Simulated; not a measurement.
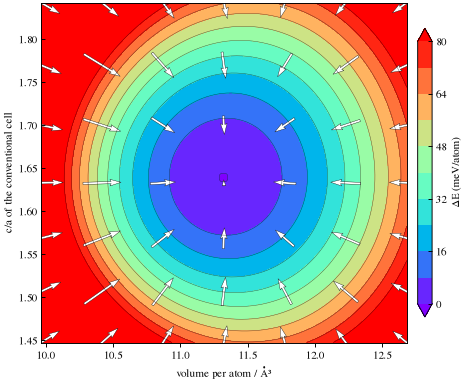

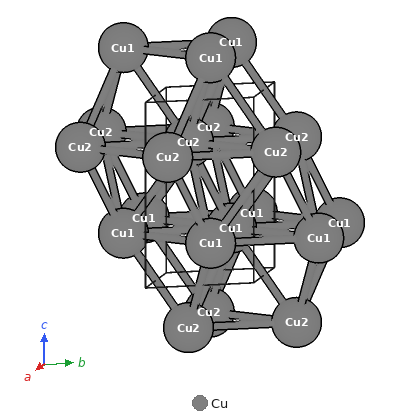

Energy landscape of Cu (P6_3/mmc, No. 194; 2 atoms in the cell). 
- The energy is mapped over volume and the cell's shape.
- The first coordinate is: volume per atom; the second: c/a of the conventional cell.
- Nothing is relaxed (symmetry fixes all fractional coordinates).
- Grid: 7 × 7 points.
- Points are written as (first, second).
- All energies are given in meV/atom relative to the lowest grid point.
- All numbers below come from an electronic-structure code, DFT PBEsol, scalar-relativistic, plane waves, PAW. Settings: cutoff 520 eV, k-mesh 24×24×12 in the order of the run's cell vectors, gaussian smearing 0.15 eV, no spin polarisation.

The picture shows filled contours, arrows along the force (downhill), their lengths compressed, one colour for all values above the top of the scale. Between grid points the surface is interpolated. The second picture is the structure at the lowest point

Q: What does the map say about the system?

A: The lowest grid point is at (11.32 Å³, 1.633). It is the only kind of minimum in the scanned range. The highest grid point, (9.96 Å³, 1.842), lies 204 meV/atom above the lowest. Round the minimum the two coordinates are nearly uncoupled.

The values on the grid:

```tsv
c/a of the conventional cell ↓, volume per atom →	9.96	10.42	10.87	11.32	11.78	12.23	12.68
1.842	204	128	84	65	66	82	111
1.770	150	80	42	28	33	54	86
1.700	118	52	17	6	14	37	72
1.633	109	44	10	0	9	32	68
1.569	122	55	20	9	17	40	74
1.507	154	84	46	32	37	58	90
1.448	203	127	84	66	67	85	114
```

The whole map (49 points run) took 20 min on 1 thread of Arm Neoverse N1, on a shared host.
